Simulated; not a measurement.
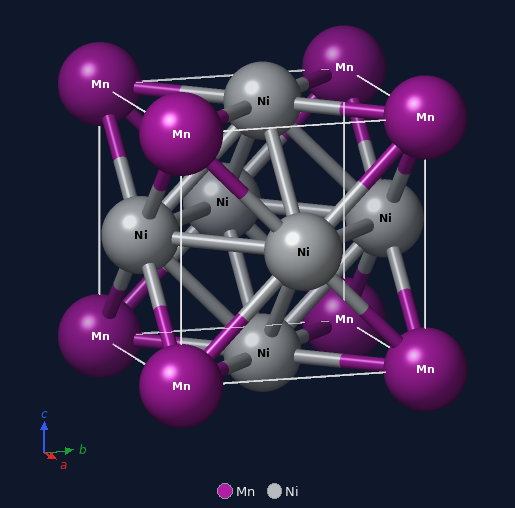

The crystal in a ball-and-stick representation, seen slightly off an axis. The wireframe shows the conventional unit cell. Cell: a = 3.57 Å, b = 3.57 Å, c = 3.57 Å, α = 90.00°, β = 90.00°, γ = 90.00°.

Origin of the cell: a structure as deposited in the Crystallography Open Database. Earlier steps of the study may have refined or changed the cell and positions. It went into a calculation with the program.

Q: Give a description of the structure.

A: Chemical formula MnNi₃. Space group: Pm-3m (No. 221). Lattice: primitive cubic. The arrangement is known as Cu₃Au (L1₂) type. The cell comprises 1 formula unit: 1 Mn, 3 Ni. Around each Mn lie twelve Ni in a cuboctahedral arrangement at about 2.5 Å. Each Ni has eight Ni and four Mn in a cuboctahedral arrangement (about 2.5 Å to Ni, 2.5 Å to Mn). The bonds build a three-dimensional framework.

All computed values are from DFT PBE, scalar-relativistic, plane waves, PAW. Settings: plane waves to 420 eV, a 12×12×12 mesh of k-points, Gaussian smearing of 0.1 eV, collinear spins.

Q: Which atoms carry magnetic moments in this run, and how do they order?

A: The state reached is ferromagnetic. Sizes: Mn 3.2 μB and Ni 0.6 μB; net moment 4.9 μB in the run's cell of 4 atoms.

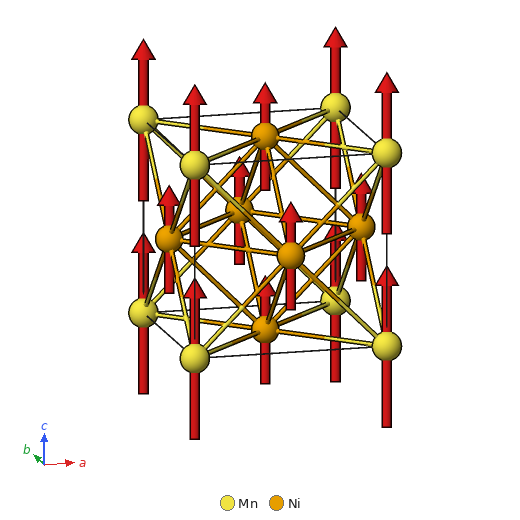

Site moments above 0.25 μB as arrows, small induced ones on non-metal atoms left out (red along the largest or up, blue against, purple across). The run's cell of 4 atoms is drawn.

Q: What is the electronic character?

A: No gap: in this calculation bands cross the Fermi level.

Q: What are the atomic charges by Bader's partition?

A: Mn +0.58 e; Ni -0.19 e.

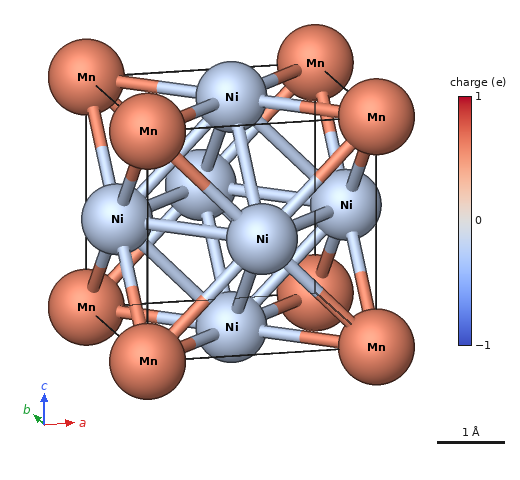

The atoms coloured by those charges. The run's cell of 4 atoms is drawn.

Q: Can this geometry be taken as optimised?

A: Yes. All forces vanish to within 0.01 eV/Å. The pressure is 0.0 GPa, close to zero.

Timing: the run behind this (4 atoms in its input, 2 SCF iterations) took 79 s (wall time) on one thread (processor not recorded). Command: `dft run input.yaml --threads 1 --pin off --max-ram 2560MiB --backend cpu --events-out ev --progress --plain --runs-dir out`. The program was a development build.
